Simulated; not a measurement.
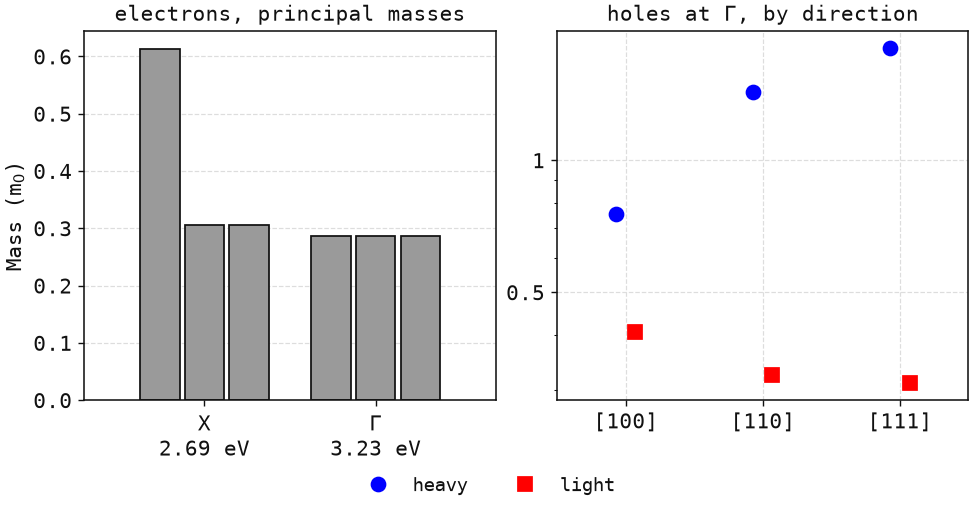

Effective masses at the band extrema of antifluorite-type Li₂Se, space group Fm-3m (No. 225), 3 atoms in the primitive cell, in a cell relaxed beforehand (cubic a = 5.945 Å), in units of the free-electron mass, from finite differences of the levels. Left, the three principal masses of each conduction valley, with its energy above the valence top; right, the masses of the bands that meet at the valence top. Each mass comes from the mean inverse mass of a pair of spin states, which spin-orbit coupling splits away from the extremum where the crystal has no centre of inversion.

PBEsol, built-in PAW set, spin-orbit coupling, no magnetisation, 6×6×6 k mesh, 420 eV cutoff.

> What are the masses of the lowest valley?

It lies at X, 2.69 eV above the valence top, with one mass of 0.613 and two of 0.305. Its 3 equivalent valleys give a density-of-states mass N^(2/3) (m1 m2 m3)^(1/3) = 0.801, and averaged over them a conductivity mass 3/(1/m1 + 1/m2 + 1/m3) = 0.367.

> How do the hole masses depend on direction?

Along [100] 0.755 and 0.407; along [110] 1.43 and 0.324; along [111] 1.8 and 0.31. In the Luttinger form that is γ1 = 1.89, γ2 = 0.28 and γ3 = 0.67.

Not shown: a further valence band at Γ, 0.394 eV under the top.

| valley | energy (eV) | valleys | m1 | m2 | m3 |
| --- | --- | --- | --- | --- | --- |
| X | 2.69 | 3 | 0.613 | 0.305 | 0.305 |
| Γ | 3.23 | 1 | 0.287 | 0.287 | 0.287 |

The PAW data sets were made with another functional. LDA, GGA and most meta-GGA functionals understate gaps. An understated gap makes light masses too light.

Cost: the run behind this (3 atoms in its input) needed 9.1 s of wall time on 2 threads of Intel Xeon Platinum 8259CL (Skylake/Cascade Lake), with a peak memory of 0.43 GiB. The command was `dft run input.yaml --threads 2 --pin off --max-ram 6144MiB --backend cpu --events-out ev --progress --plain --runs-dir out`. The host was shared, and the program was a development build.
